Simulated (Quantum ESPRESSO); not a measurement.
## Energy of SiC along an even scaling of the cell

System: SiC (P6₃mc, 12 atoms in the cell).
Method: Kohn-Sham DFT of a periodic cell, PBE, SSSP 1.3 efficiency PBE, no spin polarisation (Quantum ESPRESSO 7.5).

The 7 runs differ only in the geometry, by an even scaling of the cell at fixed fractional positions. The structure derives from an entry of the Crystallography Open Database.

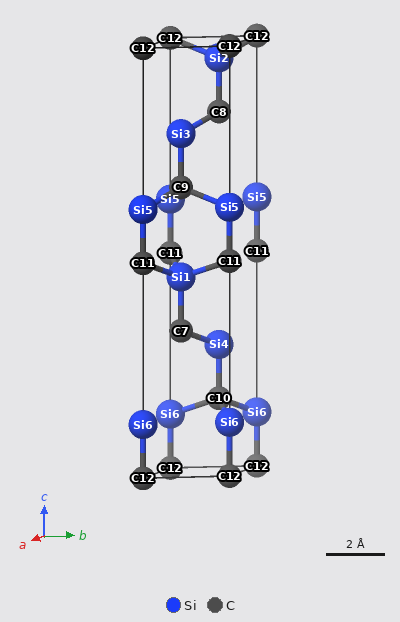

Figure 1. The structure of run 4 (ball-and-stick view of the cell of the calculation, seen slightly off an axis; atoms are numbered from 1 in the order of the input). An atom can appear more than once, as a periodic image.

## Input of run 4
```
&CONTROL
  calculation = 'scf'
  prefix = 'pwscf'
  outdir = './tmp'
  pseudo_dir = './pseudo'
  tprnfor = .true.
  tstress = .true.
  disk_io = 'nowf'
/
&SYSTEM
  ibrav = 0
  nat = 12
  ntyp = 2
  ecutwfc = 55
  ecutrho = 440
  nbnd = 33
  occupations = 'smearing'
  smearing = 'fd'
  degauss = 0.00367493
/
&ELECTRONS
  conv_thr = 2.4d-09
  electron_maxstep = 120
  mixing_beta = 0.5
/
ATOMIC_SPECIES
Si    28.0850 Si.pbe-n-rrkjus_psl.1.0.0.UPF
C     12.0110 C.pbe-n-kjpaw_psl.1.0.0.UPF
CELL_PARAMETERS angstrom
   3.0950000000    0.0000000000    0.0000000000
  -1.5475000000    2.6803486247    0.0000000000
   0.0000000000    0.0000000000   15.1700000000
ATOMIC_POSITIONS crystal
Si     0.6666666667    0.3333333333    0.4583000000
Si     0.3333333333    0.6666666667    0.9583000000
Si     0.6666666667    0.3333333333    0.7917000000
Si     0.3333333333    0.6666666667    0.2917000000
Si     0.0000000000    0.0000000000    0.6250000000
Si     0.0000000000    0.0000000000    0.1250000000
C      0.6666666667    0.3333333333    0.3333000000
C      0.3333333333    0.6666666667    0.8333000000
C      0.6666666667    0.3333333333    0.6667000000
C      0.3333333333    0.6666666667    0.1667000000
C      0.0000000000    0.0000000000    0.5000000000
C      0.0000000000    0.0000000000    0.0000000000
K_POINTS automatic
10 10 2 0 0 0
```

Command:
```bash
OMP_NUM_THREADS=1 pw.x -in pw.in > pw.out
```

Run 3 differs from it as follows:
```diff
-   3.0950000000    0.0000000000    0.0000000000
-  -1.5475000000    2.6803486247    0.0000000000
-   0.0000000000    0.0000000000   15.1700000000
+   3.0742275620    0.0000000000    0.0000000000
+  -1.5371137810    2.6623591657    0.0000000000
+   0.0000000000    0.0000000000   15.0681848517
```

## Results, with one run withheld

| run | volume per atom (Å³) | free energy per atom, from the lowest run given (meV) | pressure (GPa) | gap on the mesh (eV) |
| --- | --- | --- | --- | --- |
| 1 | 9.858 | 29.97 | 15.43 | 2.01 |
| 2 | 10.068 | 13.33 | 9.92 | 2.01 |
| 3 | 10.277 | ? | ? | ? |
| 4 | 10.487 | 0.00 | 0.41 | 2.02 |
| 5 | 10.697 | 2.08 | −3.68 | 2.03 |
| 6 | 10.907 | 9.27 | −7.40 | 2.03 |
| 7 | 11.116 | 21.09 | −10.76 | 2.03 |

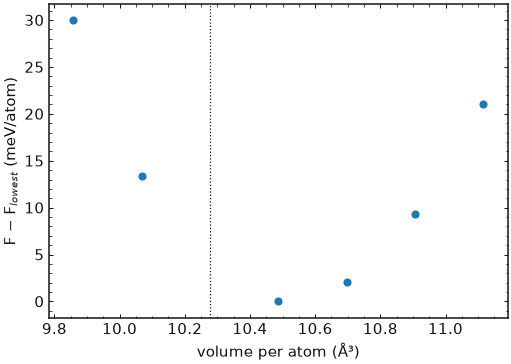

Figure 2. Free energy per atom of the runs given; the dotted line marks run 3.

What should run 3 give?

A cubic polynomial in V^(−2/3) (the Birch–Murnaghan form), fitted to the 6 runs given, misses them by at most 0.01 meV per atom. With x = V^(−2/3) − 0.20846 Å⁻², it reads F = −0.036583 + 49.748 x + 3.6252e+05 x² − 1.6119e+05 x³ (meV per atom). At run 3 it gives 3.58 meV per atom, and the run itself gives 3.55. The slope of the fit gives a pressure −dF/dV of 5.03 GPa there, and the run prints 4.93 GPa. The two needn't agree exactly: the fit is approximate, and the printed stress carries an error of its own. The fit has its minimum at 10.512 Å³ per atom, where V d²F/dV² gives 213 GPa. Cell shape and fractional positions are held, so this is the stiffness under even scaling; the relaxed bulk modulus wasn't computed.

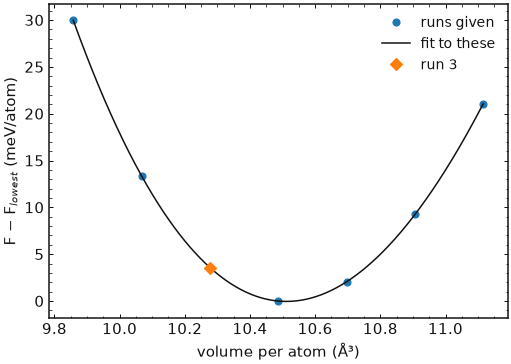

Figure 3. The fit and the withheld run.

## Some lines of the output (run 3)
```
[...]
     total energy              =    -179.35194845 Ry
     total energy              =    -179.35249934 Ry
     total energy              =    -179.35697891 Ry
     total energy              =    -179.35619167 Ry
     total energy              =    -179.35685464 Ry
     total energy              =    -179.35686986 Ry
     total energy              =    -179.35687020 Ry
     total energy              =    -179.35687019 Ry
     total energy              =    -179.35687021 Ry
     the Fermi energy is    10.6240 ev
!    total energy              =    -179.35687021 Ry
     The total energy is F=E-TS. E is the sum of the following terms:
     Computing stress (Cartesian axis) and pressure
          total   stress  (Ry/bohr**3)                   (kbar)     P=       49.32
```

Time and hardware: 7 timed runs behind this (PBE single point; inputs of 12 atoms) needed 1.9 to 2.3 min of wall time each (median 2.2 min), on one thread of AMD EPYC 7B13 (Zen 3). The hosts were shared, so the times are rough.
